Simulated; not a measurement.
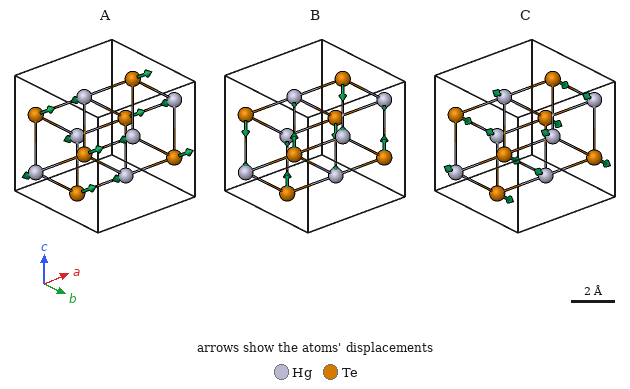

Modes of a crystal of HgTe, space group Cmcm (No. 63), at the zone centre. Displacements are drawn as green arrows; their common scale and sign are arbitrary. The picture is a ball-and-stick view of the conventional cell (2 times the calculation's cell), seen from a free direction. Lengths and directions refer to the drawn axes.

Method: DFT PBEsol, scalar-relativistic, plane waves, PAW.

Which are infrared-active and which Raman-active?

Answer. A is B₃u, infrared-active by symmetry (92 cm⁻¹). B is B₃g, Raman-active by symmetry (128 cm⁻¹). C is B₂u, infrared-active by symmetry (92 cm⁻¹). The crystal has a centre of inversion, so no mode is both. In a metal the free carriers screen the infrared response.

Cost: the PBEsol phonon run behind this took 2.7 min of wall time on 2 threads of Intel Xeon 6975P-C (Granite Rapids), with a peak memory of 1.6 GiB. The host was shared, so the time is rough. The program was a development build.
